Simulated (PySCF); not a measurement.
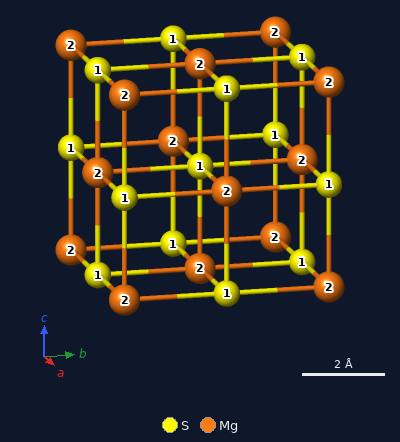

*The structure (ball-and-stick view of the cell 4 times as large as that of the calculation, set on its symmetry axes, seen slightly off an axis; atoms are numbered from 1 in the order of the input). An atom can appear more than once, as a periodic image.*

## MgS: mp2 calculation

The run: mp2 calculation of MgS (Fm-3m, 2 atoms in the cell). Method and program: Hartree-Fock of a periodic cell in Gaussian orbitals, HF, DZVP-MOLOPT-SR/GTH-PADE, MP2, no spin polarisation (PySCF 2.14.0).

The structure derives from an entry of the Crystallography Open Database.

Output
```
Discarded 0 diffused primitive functions, 0 contracted functions

PySCF version 2.14.0

[INPUT] verbose = 4
[INPUT] num. atoms = 2
[INPUT] num. electrons = 16
[INPUT] charge = 0
[INPUT] spin (= nelec alpha-beta = 2S) = 0
[INPUT] symmetry False subgroup None
[INPUT] Mole.unit = angstrom
[INPUT] Symbol           X                Y                Z      unit          X                Y                Z       unit  Magmom
[INPUT]  1 S      2.601650000000   2.601650000000   2.601650000000 AA    4.916405971975   4.916405971975   4.916405971975 Bohr   0.0
[INPUT]  2 Mg     0.000000000000   0.000000000000   0.000000000000 AA    0.000000000000   0.000000000000   0.000000000000 Bohr   0.0

nuclear repulsion = -38.3567382637341
number of shells = 5
number of NR pGTOs = 64
number of NR cGTOs = 22
basis = {'Mg': 'DZVP-MOLOPT-SR-GTH-q10', 'S': 'DZVP-MOLOPT-SR-GTH-q6'}
ecp = {}
lattice vectors  a1 [0.000000000, 4.916405972, 4.916405972]
                 a2 [4.916405972, 0.000000000, 4.916405972]
                 a3 [4.916405972, 4.916405972, 0.000000000]
dimension = 3
low_dim_ft_type = None
Cell volume = 237.669
exp_to_discard = 0.02
rcut = 29.927093760901222 (nimgs = [6 6 6])
precision = 1e-08
pseudo = {'Mg': 'GTH-PADE-q10', 'S': 'GTH-PADE-q6'}
ke_cutoff = 400
    = [65 65 65] mesh (274625 PWs)

******** <class 'pyscf.pbc.scf.khf.KRHF'> ********
method = KRHF
initial guess = minao
damping factor = 0
level_shift factor = 0
DIIS = <class 'pyscf.scf.diis.CDIIS'>
diis_start_cycle = 1
diis_space = 8
diis_damp = 0
SCF conv_tol = 1e-08
SCF conv_tol_grad = None
SCF max_cycles = 60
direct_scf = True
direct_scf_tol = 1e-13

******** PBC SCF flags ********
N kpts = 8
Exchange divergence treatment (exxdiv) = ewald
    madelung (= occupied orbital energy shift) = 0.23314094179005954
    Total energy shift due to Ewald probe charge = -1/2 * Nelec*madelung = -1.86512753432
DF object = <pyscf.pbc.df.df.GDF object>
Set gradient conv threshold to 0.0001

******** <class 'pyscf.pbc.df.rsdf_builder._RSNucBuilder'> ********
mesh = [11 11 11] (1331 PWs)
ke_cutoff = 10.208085031351267
omega = 0.4050861899678792
exclude_d_aux = False
exclude_dd_block = True
j2c_eig_always = False
has_long_range = True
init E= -73.2524829050015
  HOMO = 0.24086059254  LUMO = 0.344931610713  gap/eV = 2.83192
cycle= 1 E= -73.1408903098221  delta_E= 0.112  |g|= 0.538  |ddm|= 7.04
  HOMO = 0.103352454436  LUMO = 0.507782744295  gap/eV = 11.00511
cycle= 2 E= -73.1592190108001  delta_E= -0.0183  |g|= 0.114  |ddm|= 1.05
  HOMO = 0.0993772933512  LUMO = 0.514286980825  gap/eV = 11.29027
cycle= 3 E= -73.1601891092451  delta_E= -0.00097  |g|= 0.00915  |ddm|= 0.357
  HOMO = 0.1009815843  LUMO = 0.51472003278  gap/eV = 11.25840
cycle= 4 E= -73.1601938836173  delta_E= -4.77e-06  |g|= 0.00127  |ddm|= 0.0289
  HOMO = 0.100862505805  LUMO = 0.514752498262  gap/eV = 11.26252
cycle= 5 E= -73.1601939824637  delta_E= -9.88e-08  |g|= 0.00011  |ddm|= 0.00384
  HOMO = 0.100869186991  LUMO = 0.514757279372  gap/eV = 11.26247
cycle= 6 E= -73.1601939832144  delta_E= -7.51e-10  |g|= 1.01e-05  |ddm|= 0.000287
  HOMO = 0.100869008033  LUMO = 0.514756854293  gap/eV = 11.26246
```

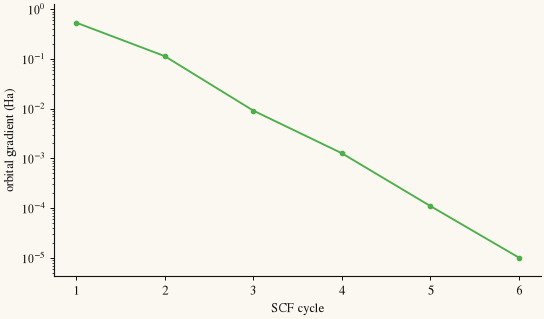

*Convergence of the self-consistent field: orbital gradient against the SCF cycle.*

The residual falls at every step.

```
Extra cycle  E= -73.1601939832212  delta_E= -6.81e-12  |g|= 2.42e-06  |ddm|= 2.68e-05
converged SCF energy = -73.1601939832212
fit functions by k pair: [215]
levels (eV)
k  0.0000  0.0000  0.0000   -92.383 -51.263 -51.263 -51.263 -14.122 2.745 2.745 2.745 15.590 26.712 26.712 26.712 29.251
k -0.0000 -0.0000  0.5000   -92.380 -51.270 -51.263 -51.263 -12.334 -2.937 2.099 2.099 16.728 19.350 19.350 23.134 32.288
k  0.0000  0.5000 -0.0000   -92.380 -51.270 -51.263 -51.263 -12.334 -2.937 2.099 2.099 16.728 19.350 19.350 23.134 32.288
k  0.0000  0.5000  0.5000   -92.382 -51.271 -51.266 -51.266 -11.744 -2.278 0.698 0.698 14.007 25.753 26.813 27.126 27.126
k  0.5000  0.0000  0.0000   -92.380 -51.270 -51.263 -51.263 -12.334 -2.937 2.099 2.099 16.728 19.350 19.350 23.134 32.288
k  0.5000  0.0000  0.5000   -92.382 -51.271 -51.266 -51.266 -11.744 -2.278 0.698 0.698 14.007 25.753 26.813 27.126 27.126
k  0.5000  0.5000  0.0000   -92.382 -51.271 -51.266 -51.266 -11.744 -2.278 0.698 0.698 14.007 25.753 26.813 27.126 27.126
k  0.5000  0.5000  0.5000   -92.380 -51.270 -51.263 -51.263 -12.334 -2.937 2.099 2.099 16.728 19.350 19.350 23.134 32.288
Mulliken charges [-1.29025  1.29025]

******** <class 'pyscf.pbc.mp.kmp2.KMP2'> ********
nkpts = 8
nocc = 8
nmo = 22
with_df_ints = True
E(KMP2) = -73.3305074502628  E_corr = -0.17031346704159
E(SCS-KMP2) = -73.3223386977037  E_corr = -0.162144714482511
E_corr(same-spin) = -0.0487285915008429
E_corr(oppo-spin) = -0.121584875540748
```

This output came from the following input.

The input
```python
import json
import numpy as np
from pyscf.pbc import gto, scf, dft, df
from pyscf.pbc.tools import pyscf_ase
import spglib
from ase import Atoms
from ase.io import read

conv = read('MgS.cif')
a, x, z = spglib.find_primitive((conv.cell[:], conv.get_scaled_positions(), conv.numbers), symprec=1e-4)
atoms = Atoms(z, cell=a, scaled_positions=x, pbc=True)
cell = pyscf_ase.cell_from_ase(atoms)
cell.basis = {'Mg': 'DZVP-MOLOPT-SR-GTH-q10', 'S': 'DZVP-MOLOPT-SR-GTH-q6'}
cell.pseudo = {'Mg': 'GTH-PADE-q10', 'S': 'GTH-PADE-q6'}
cell.ke_cutoff = 400  # hartree
cell.exp_to_discard = 0.02
cell.precision = 1e-08
cell.max_memory = 5040  # MB
cell.verbose = 4
cell.build()

res = {}
kpts = cell.make_kpts([2, 2, 2])
mf = scf.KRHF(cell, kpts, exxdiv='ewald')
mf = mf.density_fit()
mf.with_df._cderi = 'cderi.h5'  # three-centre integrals saved by an earlier run on this cell, basis and mesh
mf.conv_tol = 1e-08
mf.max_cycle = 60

mf.kernel()
res.update(converged=bool(mf.converged), e_tot=mf.e_tot, nelec=cell.nelectron, nao=cell.nao, mesh=list(map(int, cell.mesh)), a=cell.lattice_vectors().tolist(), coords=cell.atom_coords().tolist(),
           mo_energy=[np.real(x).tolist() for x in mf.mo_energy], mo_occ=[np.real(x).tolist() for x in mf.mo_occ])
import h5py
print('fit functions by k pair:', sorted({v['0'].shape[0] for v in h5py.File(mf.with_df._cderi)['j3c'].values()}))
res.update(kpts=cell.get_scaled_kpts(kpts).tolist())
res['parts'] = {k: float(np.real(v)) for k, v in mf.scf_summary.items() if np.isscalar(v)}
json.dump(res, open('results.json', 'w'))
if not mf.converged:
    raise SystemExit('SCF not converged')

print('levels (eV)')
for i, kp in enumerate(res['kpts'][:40]):
    print('k %7.4f %7.4f %7.4f  ' % tuple(kp), ' '.join('%.3f' % (x * 27.211386) for x in res['mo_energy'][i][:13]))

# Mulliken populations
dm, s = np.asarray(mf.make_rdm1()), np.asarray(mf.get_ovlp())
sites = cell.aoslice_by_atom()[:, 2:]
tot = np.einsum('kij,kji->i', dm, s).real / len(kpts)
res['mulliken'] = [cell.atom_charge(i) - tot[a0:a1].sum() for i, (a0, a1) in enumerate(sites)]
print('Mulliken charges', np.round(res['mulliken'], 5))

from pyscf.pbc import mp
pt = mp.KMP2(mf)
pt.kernel(with_t2=False)
res.update(e_corr=pt.e_corr, e_ss=getattr(pt, 'e_corr_ss', None), e_os=getattr(pt, 'e_corr_os', None))
res['done'] = True
json.dump(res, open('results.json', 'w'))
```

File MgS.cif
```
data_MgS
_cell_length_a 5.20330000
_cell_length_b 5.20330000
_cell_length_c 5.20330000
_cell_angle_alpha 90.00000000
_cell_angle_beta 90.00000000
_cell_angle_gamma 90.00000000
_space_group_name_H-M_alt 'Fm-3m'
_space_group_name_Hall '-F 4 2 3'
_space_group_IT_number 225
loop_
_space_group_symop_operation_xyz
'x,y,z'
'-x,-y,-z'
'-y,x,z'
'y,-x,-z'
'-x,-y,z'
'x,y,-z'
'y,-x,z'
'-y,x,-z'
'x,-y,-z'
'-x,y,z'
'-y,-x,-z'
'y,x,z'
'-x,y,-z'
'x,-y,z'
'y,x,-z'
'-y,-x,z'
'z,x,y'
'-z,-x,-y'
'z,-y,x'
'-z,y,-x'
'z,-x,-y'
'-z,x,y'
'z,y,-x'
'-z,-y,x'
'-z,x,-y'
'z,-x,y'
'-z,-y,-x'
'z,y,x'
'-z,-x,y'
'z,x,-y'
'-z,y,x'
'z,-y,-x'
'y,z,x'
'-y,-z,-x'
'x,z,-y'
'-x,-z,y'
'-y,z,-x'
'y,-z,x'
'-x,z,y'
'x,-z,-y'
'-y,-z,x'
'y,z,-x'
'-x,-z,-y'
'x,z,y'
'y,-z,-x'
'-y,z,x'
'x,-z,y'
'-x,z,-y'
'x,y+1/2,z+1/2'
'-x,-y+1/2,-z+1/2'
'-y,x+1/2,z+1/2'
'y,-x+1/2,-z+1/2'
'-x,-y+1/2,z+1/2'
'x,y+1/2,-z+1/2'
'y,-x+1/2,z+1/2'
'-y,x+1/2,-z+1/2'
'x,-y+1/2,-z+1/2'
'-x,y+1/2,z+1/2'
'-y,-x+1/2,-z+1/2'
'y,x+1/2,z+1/2'
'-x,y+1/2,-z+1/2'
'x,-y+1/2,z+1/2'
'y,x+1/2,-z+1/2'
'-y,-x+1/2,z+1/2'
'z,x+1/2,y+1/2'
'-z,-x+1/2,-y+1/2'
'z,-y+1/2,x+1/2'
'-z,y+1/2,-x+1/2'
'z,-x+1/2,-y+1/2'
'-z,x+1/2,y+1/2'
'z,y+1/2,-x+1/2'
'-z,-y+1/2,x+1/2'
'-z,x+1/2,-y+1/2'
'z,-x+1/2,y+1/2'
'-z,-y+1/2,-x+1/2'
'z,y+1/2,x+1/2'
'-z,-x+1/2,y+1/2'
'z,x+1/2,-y+1/2'
'-z,y+1/2,x+1/2'
'z,-y+1/2,-x+1/2'
'y,z+1/2,x+1/2'
'-y,-z+1/2,-x+1/2'
'x,z+1/2,-y+1/2'
'-x,-z+1/2,y+1/2'
'-y,z+1/2,-x+1/2'
'y,-z+1/2,x+1/2'
'-x,z+1/2,y+1/2'
'x,-z+1/2,-y+1/2'
'-y,-z+1/2,x+1/2'
'y,z+1/2,-x+1/2'
'-x,-z+1/2,-y+1/2'
'x,z+1/2,y+1/2'
'y,-z+1/2,-x+1/2'
'-y,z+1/2,x+1/2'
'x,-z+1/2,y+1/2'
'-x,z+1/2,-y+1/2'
'x+1/2,y,z+1/2'
'-x+1/2,-y,-z+1/2'
'-y+1/2,x,z+1/2'
'y+1/2,-x,-z+1/2'
'-x+1/2,-y,z+1/2'
'x+1/2,y,-z+1/2'
'y+1/2,-x,z+1/2'
'-y+1/2,x,-z+1/2'
'x+1/2,-y,-z+1/2'
'-x+1/2,y,z+1/2'
'-y+1/2,-x,-z+1/2'
'y+1/2,x,z+1/2'
'-x+1/2,y,-z+1/2'
'x+1/2,-y,z+1/2'
'y+1/2,x,-z+1/2'
'-y+1/2,-x,z+1/2'
'z+1/2,x,y+1/2'
'-z+1/2,-x,-y+1/2'
'z+1/2,-y,x+1/2'
'-z+1/2,y,-x+1/2'
'z+1/2,-x,-y+1/2'
'-z+1/2,x,y+1/2'
'z+1/2,y,-x+1/2'
'-z+1/2,-y,x+1/2'
'-z+1/2,x,-y+1/2'
'z+1/2,-x,y+1/2'
'-z+1/2,-y,-x+1/2'
'z+1/2,y,x+1/2'
'-z+1/2,-x,y+1/2'
'z+1/2,x,-y+1/2'
'-z+1/2,y,x+1/2'
'z+1/2,-y,-x+1/2'
'y+1/2,z,x+1/2'
'-y+1/2,-z,-x+1/2'
'x+1/2,z,-y+1/2'
'-x+1/2,-z,y+1/2'
'-y+1/2,z,-x+1/2'
'y+1/2,-z,x+1/2'
'-x+1/2,z,y+1/2'
'x+1/2,-z,-y+1/2'
'-y+1/2,-z,x+1/2'
'y+1/2,z,-x+1/2'
'-x+1/2,-z,-y+1/2'
'x+1/2,z,y+1/2'
'y+1/2,-z,-x+1/2'
'-y+1/2,z,x+1/2'
'x+1/2,-z,y+1/2'
'-x+1/2,z,-y+1/2'
'x+1/2,y+1/2,z'
'-x+1/2,-y+1/2,-z'
'-y+1/2,x+1/2,z'
'y+1/2,-x+1/2,-z'
'-x+1/2,-y+1/2,z'
'x+1/2,y+1/2,-z'
'y+1/2,-x+1/2,z'
'-y+1/2,x+1/2,-z'
'x+1/2,-y+1/2,-z'
'-x+1/2,y+1/2,z'
'-y+1/2,-x+1/2,-z'
'y+1/2,x+1/2,z'
'-x+1/2,y+1/2,-z'
'x+1/2,-y+1/2,z'
'y+1/2,x+1/2,-z'
'-y+1/2,-x+1/2,z'
'z+1/2,x+1/2,y'
'-z+1/2,-x+1/2,-y'
'z+1/2,-y+1/2,x'
'-z+1/2,y+1/2,-x'
'z+1/2,-x+1/2,-y'
'-z+1/2,x+1/2,y'
'z+1/2,y+1/2,-x'
'-z+1/2,-y+1/2,x'
'-z+1/2,x+1/2,-y'
'z+1/2,-x+1/2,y'
'-z+1/2,-y+1/2,-x'
'z+1/2,y+1/2,x'
'-z+1/2,-x+1/2,y'
'z+1/2,x+1/2,-y'
'-z+1/2,y+1/2,x'
'z+1/2,-y+1/2,-x'
'y+1/2,z+1/2,x'
'-y+1/2,-z+1/2,-x'
'x+1/2,z+1/2,-y'
'-x+1/2,-z+1/2,y'
'-y+1/2,z+1/2,-x'
'y+1/2,-z+1/2,x'
'-x+1/2,z+1/2,y'
'x+1/2,-z+1/2,-y'
'-y+1/2,-z+1/2,x'
'y+1/2,z+1/2,-x'
'-x+1/2,-z+1/2,-y'
'x+1/2,z+1/2,y'
'y+1/2,-z+1/2,-x'
'-y+1/2,z+1/2,x'
'x+1/2,-z+1/2,y'
'-x+1/2,z+1/2,-y'
loop_
_atom_site_label
_atom_site_type_symbol
_atom_site_symmetry_multiplicity
_atom_site_Wyckoff_symbol
_atom_site_fract_x
_atom_site_fract_y
_atom_site_fract_z
_atom_site_occupancy
S1 S 4 b 0.5000000000 0.0000000000 0.0000000000 1
Mg1 Mg 4 a 0.0000000000 0.0000000000 0.0000000000 1
```

Command:
```bash
OMP_NUM_THREADS=4 python -u run.py > log
```

Summary

| quantity | value |
| --- | --- |
| outcome | converged |
| space group (tolerance 0.01 Å) | Fm-3m (225) |
| electrons treated | 16 |
| free energy | −1990.7903 eV |
| total energy | −1990.7903 eV |
| Fermi energy | 2.745 eV |
| gap on the k-point mesh | 11.26 eV |
| hardware | 4 threads of Arm Neoverse N1, 24 GiB of memory available, shared host |
| wall time | 6.7 s (CPU time 14 s) |
| peak memory | 0.17 GiB |

Notes

Points of doubt noted for this run: coarse mesh; mesh coarse for exact exchange; small mesh and basis. The mesh needn't hold the band edges, so the true gap of this method can differ. The k-point mesh may be coarse for a cell of this size, so the results may not be converged.
